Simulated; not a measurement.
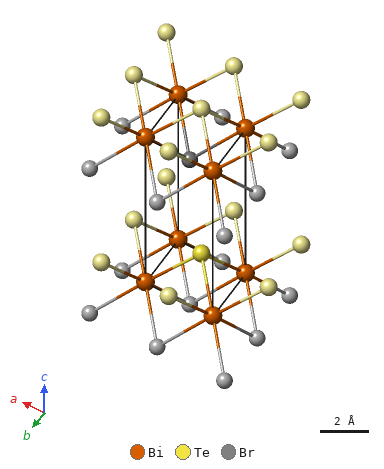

Shown here is a ball-and-stick view of the crystal, taken from a general direction. One conventional unit cell is framed, with atoms on its boundary repeated. Bonds that leave the box are completed with the atoms at their other ends, in fainter colours. Cell: a = 4.310 Å, b = 4.310 Å, c = 6.808 Å, α = 90.00°, β = 90.00°, γ = 120.00°.

What is this?

The material is BiTeBr. Its lattice is primitive hexagonal, its space group P3m1 (No. 156). Counting shared atoms by their share gives 1 Bi, 1 Te, 1 Br, or 3 atoms. Bi sits among three Te and three Br in an octahedral arrangement (about 3.0 Å to Te, 3.1 Å to Br). The Te atoms are each bonded to three Bi in a trigonal pyramidal arrangement at about 3.0 Å. The neighbours of Br are three Bi in a trigonal pyramidal arrangement at about 3.1 Å. The bonds build BiTeBr layers parallel to (001).

The cell started as a structure listed in the Materials Project. The atoms were relaxed in a fixed cell with DFT r2SCAN, scalar-relativistic, plane waves, PAW.

The r2SCAN relaxation behind this (3 atoms in its input) took 2.5 min of wall time on one thread of Intel Xeon at 2.5 GHz (Skylake/Cascade Lake), with a peak memory of 0.63 GiB. The host was shared, so the time is rough. The program was a development build.
